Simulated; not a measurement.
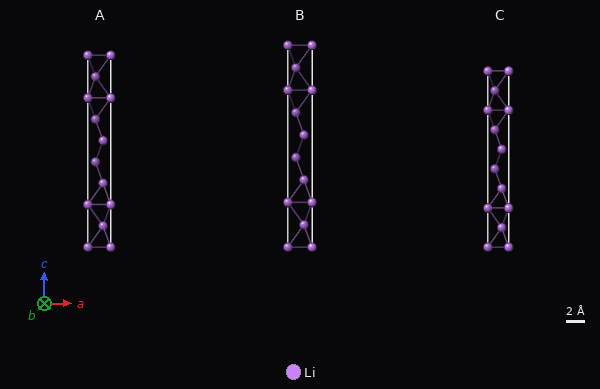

3 geometries from one relaxation of solid Li (a generated structure, set up in R-3m) (coarse preliminary run), in shuffled order. Style: ball-and-stick. Shown: the conventional cell (3 times the calculation's cell), along the b axis. Lengths and directions refer to the drawn axes.

Case: Ag → Li on all its sites, cell and atoms relaxed.

These are results of an electronic-structure code, DFT r2SCAN, scalar-relativistic, plane waves, PAW, not measurements. (plane-wave cutoff 500 eV; k-point mesh 12 × 12 × 12; occupations gaussian; smearing width 0.1 eV; no spin polarisation; cell and atoms relaxed; force threshold 0.05 eV/Å; at most 60 steps)

Order the frames from highest to lowest energy.

C, A, B. They are steps 0, 2, 5, at +205 meV per atom, +27.6 meV per atom relative to the last. Over 4 accepted moves (5 points after the start) the energy falls by 205 meV per atom. Largest force component: 0.0062 eV/Å at the start, under 0.0001 eV/Å at the end. Pressure: 12.13 GPa at the start and 0.11 GPa at the end. At 1 point the geometry stayed and the basis and grid were re-selected for the new cell (energy shift of 0.5 meV per atom at most each time). The atoms keep their places relative to the cell (all moves are under 0.005 Å). The drawn cell changes as follows: a = b 2.670 → 3.101 Å (+16.2 %), c 19.598 → 22.463 Å (+14.6 %); the volume changes by +54.7 %. Some distances before and after: Li–Li 2.670 → 3.101 Å, Li–Li 2.667 → 3.072 Å. The space group stays R-3m (No. 166).

Time and hardware: the r2SCAN cell relaxation behind this (3 atoms in its input) took 68 s (wall time) on one thread of Arm Neoverse V1, with a peak memory of 0.42 GiB. Command: `dft run input.yaml --threads 1 --pin off --max-ram 2560MiB --backend cpu --events-out ev --progress --plain --runs-dir out`. The host was shared, so the time is rough. The program was a development build.
